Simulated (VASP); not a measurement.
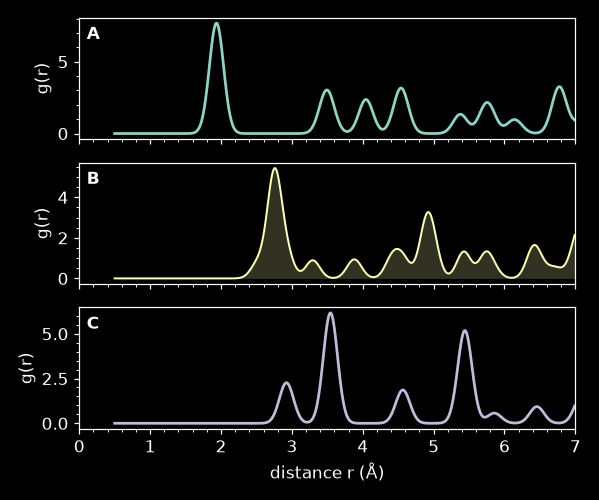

Calculated partial radial distribution functions of TiO2, each distance broadened by a Gaussian of σ = 0.10 Å. It is based on coordinates from a relaxation with VASP Kohn-Sham DFT of a periodic cell, PBEsol with D3(BJ), VASP PAW PBE potentials, recommended (VASP).

```yaml
crystal:
  lattice:
    - [4.56546, 0.00000, 0.00000]
    - [0.00000, 4.56546, 0.00000]
    - [0.00000, 0.00000, 2.93211]
  atoms:
    - { symbol: Ti, position: [0.00000, 0.00000, 0.50000] }
    - { symbol: Ti, position: [0.50000, 0.50000, 0.00000] }
    - { symbol: O, position: [0.30384, 0.30384, 0.50000] }
    - { symbol: O, position: [0.19616, 0.80384, 0.00000] }
    - { symbol: O, position: [0.80384, 0.19616, 0.00000] }
    - { symbol: O, position: [0.69616, 0.69616, 0.50000] }
```

Q: Which pair of elements belongs to which panel?

A: panel A is Ti–O (first distance 1.94–1.96 Å); panel B is O–O (first distance 2.53 Å); panel C is Ti–Ti (first distance 2.93 Å).

Q: Tabulate the first and second shells, merging distances less than 0.12 Å apart and averaging over sites.

A:
```
 pair  first shell (Å)  neighbours in it  second shell (Å)  neighbours in the second
 Ti–O        1.94–1.96        6 O per Ti         3.47–3.53                         8
  O–O             2.53         1 O per O              2.76                         8
Ti–Ti             2.93       2 Ti per Ti              3.55                         8
```

Time and hardware: the PBEsol+D3(BJ) cell relaxation behind this (6 atoms in its input) took 26 min of wall time on one MPI rank of AMD EPYC 7571. The command was `mpirun -np 1 vasp_std > vasp.out`. The host was shared, so the time is rough.
